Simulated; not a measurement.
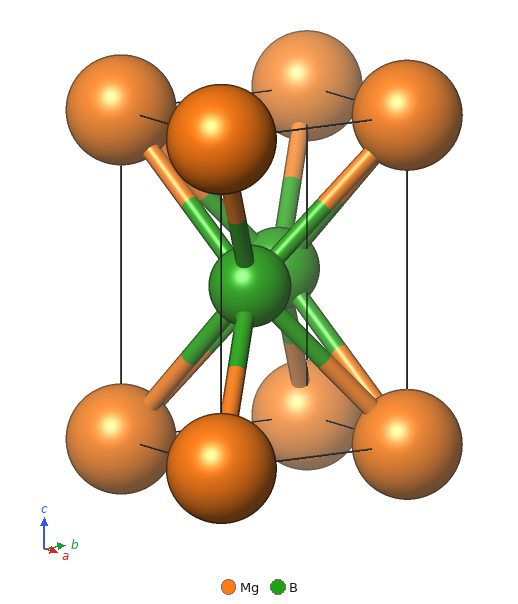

We look at a ball-and-stick model of the crystal slightly off an axis. The wireframe shows the conventional unit cell. Cell: a = 3.06 Å, b = 3.06 Å, c = 3.50 Å, α = 90.00°, β = 90.00°, γ = 120.00°.

The starting point was a structure as deposited in the Crystallography Open Database. Earlier steps of the study may have refined or changed the cell and positions. It went into a calculation with the program.

State composition, symmetry and coordination.

Answer. The structure is one of MgB₂. It belongs to space group P6/mmm (No. 191) and has a primitive hexagonal lattice. Prototype: AlB₂ type. In the cell are 1 Mg, 2 B, which makes 1 formula unit. Mg is linked to twelve B at about 2.5 Å. B is coordinated by six Mg and three B (about 2.5 Å to Mg, 1.8 Å to B). The bonds build a three-dimensional framework.

Method used: unnamed code, DFT PBEsol, scalar-relativistic, plane waves, PAW. It ran with plane-wave cutoff 420 eV, k-point mesh 18×18×12, Gaussian smearing of 0.1 eV, no spin polarisation.

Metal or not?

Answer. No gap: in this calculation bands cross the Fermi level.

What charge does Bader's analysis assign to each element?

Answer. Mg +1.63 e; B -0.81 e.

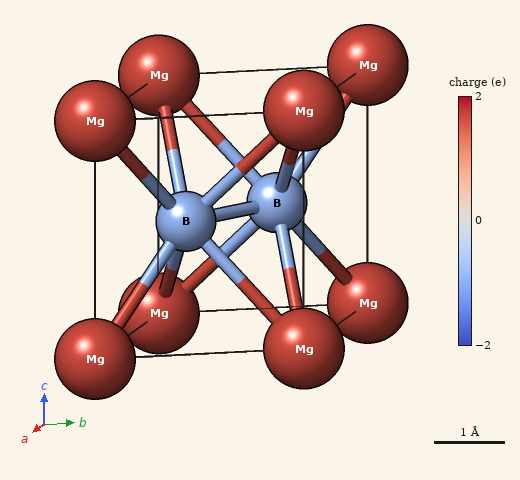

The atoms coloured by those charges. The run's cell of 3 atoms is drawn.

Is the structure relaxed at this level of theory?

Answer. Yes. All forces vanish to within 0.01 eV/Å. The pressure is 0.0 GPa, close to zero.

Cost: a run of the PBEsol single point behind this (3 atoms in its input) took 87 s of wall time on one thread of Intel Xeon at 2.5 GHz (Skylake/Cascade Lake), with a peak memory of 0.46 GiB. The command was `dft run input.yaml --threads 1 --pin off --max-ram 2560MiB --backend cpu --events-out ev --progress --plain --runs-dir out`. The host was shared with other jobs. The program was a development build.
